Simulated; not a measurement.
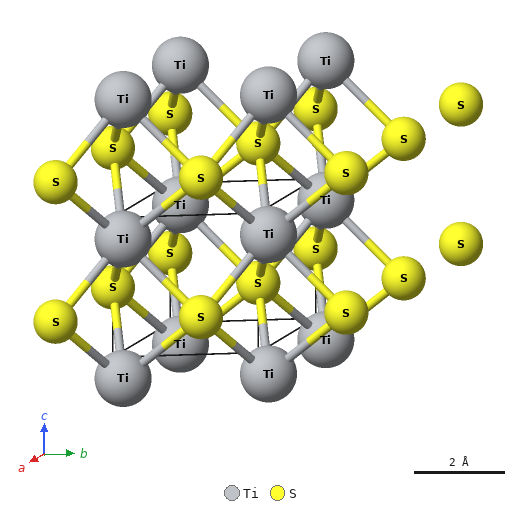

The starting point is a crystal of TiS (set up in P-6m2). A ball-and-stick model of the cell of the calculation, repeated 2 × 2 × 2 with one cell outlined, seen slightly off an axis.

The calculation used an electronic-structure code, DFT, PBEsol, PAW with the program's default frozen-core files, scalar-relativistic. Settings: plane-wave cutoff 420 eV; k-point mesh 13 × 13 × 11; occupations fermi dirac; smearing width 0.05 eV; no spin polarisation.

Now this is done to it. All lengths are scaled by +2.0 % (volume +6.0 %), the atoms keeping their fractional coordinates. No relaxation follows.

### What is the effect?

Among the bonded contacts that change: S–Ti 2.479 → 2.528 Å. The space group stays P-6m2 (No. 187). Energy change: +51.0 meV per atom. Pressure: −5.5 GPa before, −12.4 GPa after. The principal stresses (compression positive) are −13.9 GPa along c and −11.6 GPa across it. All forces vanish by symmetry.

The changed structure in the same view:

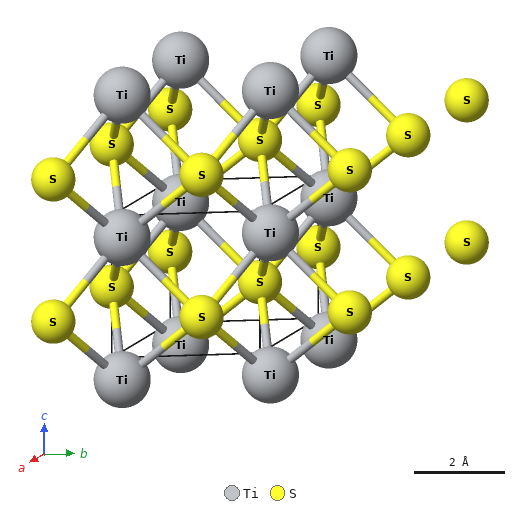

Of two timed runs behind this (inputs of 2 atoms), the shorter took 5.8 s of wall time and the longer 15 s, on one thread of Intel Xeon Platinum 8488C (Sapphire Rapids). The hosts were shared with other jobs. The program was a development build.
